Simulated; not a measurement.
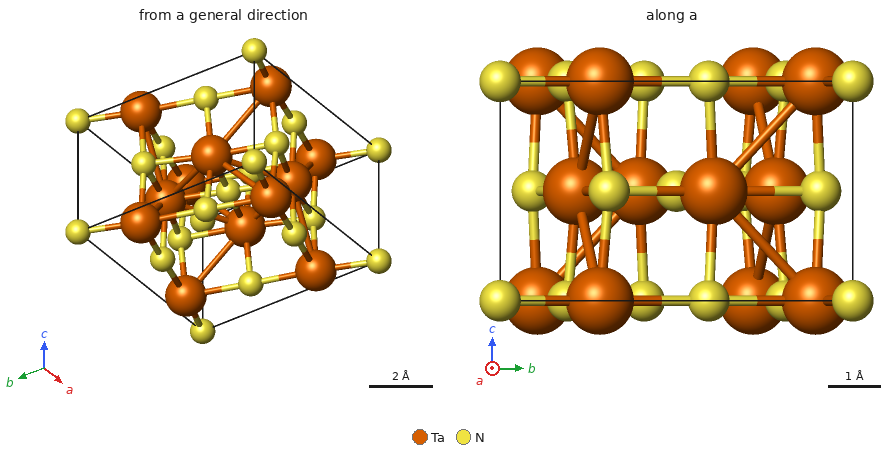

A ball-and-stick rendering, viewed from a general direction and along the a axis. One conventional unit cell is framed, with atoms on its boundary repeated.

Determine the stoichiometry.

Answer. Ta$_{4}$N$_{5}$. The cell holds 8 Ta, 10 N, counting shared atoms by their share.

What are the crystal system and the lattice centring?

Answer. Body-centred tetragonal.

What space-group symmetry does the structure have?

Answer. I4/m (No. 87), with Ta on 8h, N on 2a and N on 8h.

The structure comes from a structure listed in the Materials Project. Earlier steps of the study, as a rule a relaxation of our own, may have changed the cell and positions, so they can lie some per cent off the listed ones. It was run through an electronic-structure code as a DFT input.

A run of the r2SCAN single point behind this (9 atoms in its input) took 2 min of wall time on 2 threads of Intel Xeon at 2.5 GHz (Skylake/Cascade Lake), with a peak memory of 0.88 GiB. The host was shared, and the program was a development build.
